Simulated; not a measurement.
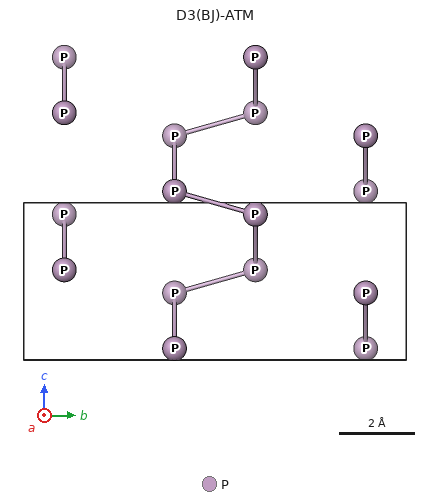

Solid P (set up in Cmce), relaxed (cell and atoms) with several dispersion corrections. The picture shows the result with D3(BJ)-ATM. The picture is a ball-and-stick view of the conventional cell (2 times the calculation's cell), repeated 1 × 1 × 2 with one cell outlined, seen along the a axis. Lengths and directions refer to the drawn axes.

Computed with an electronic-structure code: PBE, built-in PAW. Set-up: plane-wave cutoff 420 eV; k-point mesh 8 × 8 × 6; occupations fermi-dirac; smearing width 0.05 eV; no spin polarisation; cell and atoms relaxed; force threshold 0.01 eV/Å.

```json
{"dispersion correction": "D4", "volume (Å³/atom)": "?", "a (Å)": "?", "b (Å)": "?", "c (Å)": "?"}
{"dispersion correction": "D3(BJ)-ATM", "volume (Å³/atom)": "17.844", "a (Å)": "3.320", "b (Å)": "10.227", "c (Å)": "4.204"}
{"dispersion correction": "D3(BJ)", "volume (Å³/atom)": "17.575", "a (Å)": "3.321", "b (Å)": "10.168", "c (Å)": "4.163"}
{"dispersion correction": "none", "volume (Å³/atom)": "21.248", "a (Å)": "3.311", "b (Å)": "11.260", "c (Å)": "4.559"}
```

Question: Fill in the missing row.

Answer: With D4 the volume falls between D3(BJ) (17.575) and D3(BJ)-ATM (17.844). The calculation gives 17.686 Å³/atom (a = 3.321 Å, b = 10.192 Å, c = 4.180 Å). In order of volume: D3(BJ) < D4 < D3(BJ)-ATM < none; the spread is 20.9 %.

Whether another phase lies lower wasn't checked.

Run times: 4 timed runs behind this (inputs of 4 atoms) needed 19 to 27 s of wall time each, on 2 threads of Arm Neoverse V2. For example: PBE cell relaxation, 19 s; PBE+D3(BJ) cell relaxation, 25 s; PBE+D4 cell relaxation, 27 s. Each time covers all that its run computed. The hosts were shared with other jobs. The program was a development build.
